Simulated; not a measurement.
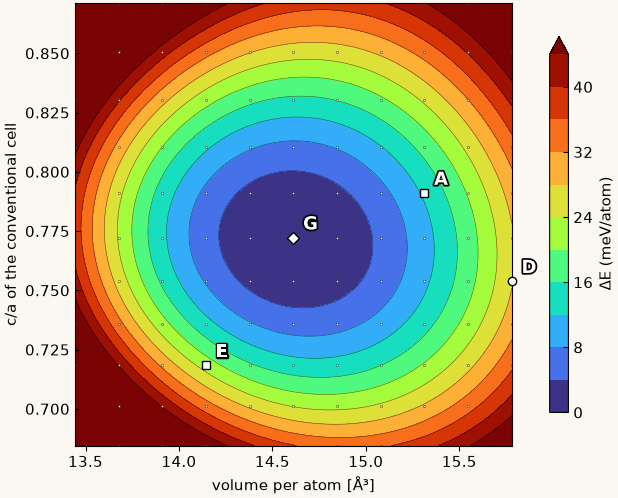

Cu₃Sn (P6_3/mmc, No. 194; 8 atoms in the cell). The energy is mapped over volume and the cell's shape. Coordinates scanned: (1) volume per atom; (2) c/a of the conventional cell. Nothing is relaxed (fractional coordinates fixed). The grid has 11 × 11 points. Points are written as (first, second). Energies: meV/atom, counted from the lowest grid point. The calculation used DFT PBE, scalar-relativistic, plane waves, PAW. Settings: cutoff 520 eV, k-mesh 9×9×10 in the order of the run's cell vectors, gaussian smearing 0.15 eV, no spin polarisation.

In the figure: filled contours, dots at the grid points, one colour for all values above the top of the scale, lettered points. Between grid points the surface is interpolated.

### What kind of point is each of A, E, G: minimum, saddle, maximum or slope?

A: on a slope; E: on a slope; G: minimum. (In these two coordinates alone; a stationary point may lie a little off the grid point.)

### Rank the lettered points by energy, lowest first.

G (0.0 meV/atom), A (12.6 meV/atom), E (22.3 meV/atom), D (27.7 meV/atom).

PAW datasets: the set soft_1.

Timing: a run of the calculation behind this (8 atoms in its input) took 22 min (wall time) on 4 threads of Intel Xeon Platinum 8259CL (Skylake/Cascade Lake). Launch command: `dft run input.yaml --threads 4 --pin off --max-ram 8192MiB --backend cpu --events-out ev --progress --plain --runs-dir out`. The host was shared, so the time is rough. The program was a development build.
